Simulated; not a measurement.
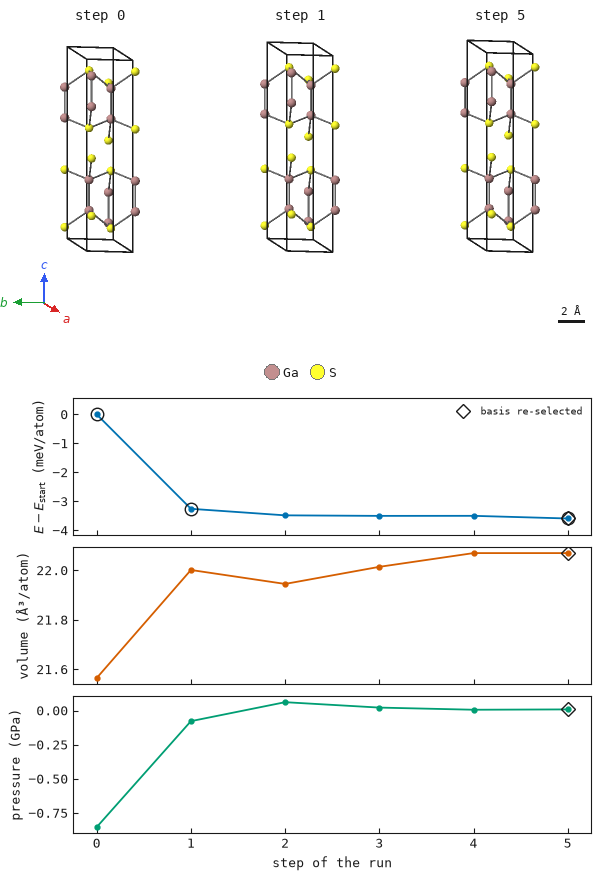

Frames of a relaxation of a crystal of GaS (set up in P6_3/mmc), marked on the history of the run. A ball-and-stick model of the cell of the calculation, seen from a free direction.

Computed with DFT PBEsol, scalar-relativistic, plane waves, PAW; settings changed.

The input:
```yaml
crystal:
  lattice:
    - [3.585, 0.0, 0.0]
    - [-1.7925, 3.1047010726, 0.0]
    - [0.0, 0.0, 15.5]
  atoms:
    - { symbol: Ga, position: [0.3333333333, 0.6666666667, 0.17] }
    - { symbol: Ga, position: [0.6666666667, 0.3333333333, 0.67] }
    - { symbol: Ga, position: [0.3333333333, 0.6666666667, 0.33] }
    - { symbol: Ga, position: [0.6666666667, 0.3333333333, 0.83] }
    - { symbol: S, position: [0.3333333333, 0.6666666667, 0.6] }
    - { symbol: S, position: [0.6666666667, 0.3333333333, 0.1] }
    - { symbol: S, position: [0.3333333333, 0.6666666667, 0.9] }
    - { symbol: S, position: [0.6666666667, 0.3333333333, 0.4] }
basis:
  ecutwfc: 420
kpoints:
  mp_grid: { grid: [12, 12, 2] }
hamiltonian:
  xc: pbesol
scf:
  occupations: { method: cold, width: 0.025 }
output:
  forces: true
  eigenvalues: true
  stress: true
relax:
  adjacent_minimum: "off"
  f_tol: 0.005
  max_steps: 80
  cell: { stress_tol: 0.05 }
```

Command:
```bash
dft run input.yaml --threads 2 --pin off --max-ram 7168MiB --backend cpu --events-out ev --progress --plain --runs-dir out
```

### What happens along the run?

The largest moves relative to the cell, 0.097 Å, are those of S5, S6, S7 and S8. S5 goes along +c. Largest moves by element: S 0.097 Å, Ga 0.062 Å. Cell: a = b 3.585 → 3.568 Å (−0.5 %), c 15.500 → 16.011 Å (+3.3 %). Volume +2.3 %. Among the contacts that change: Ga1–Ga3 2.480 → 2.437 Å, Ga1–S6 2.337 → 2.329 Å. The space group stays P6_3/mmc (No. 194). After 4 accepted moves (5 points after the start) the energy has fallen by 3.6 meV per atom. Largest force component: 0.21 eV/Å at the start, 0.0024 eV/Å at the end. The pressure goes from −0.85 to 0.01 GPa. At 1 point the geometry stayed and the basis and grid were re-selected for the new cell (energy shift of 0.1 meV per atom at most each time). Energy changes below include the shifts from bases selected anew. From step 0 to 1: S atoms move most (0.09 Å), volume +2.0 %, energy −3.3 meV per atom. From step 1 to 5: volume +0.3 %, energy −0.3 meV per atom.

Time and hardware: a run of the calculation behind this (8 atoms in its input) took 60 s of wall time on 2 threads of Arm Neoverse V1, with a peak memory of 0.58 GiB. The host was shared with other jobs. The program was a development build.
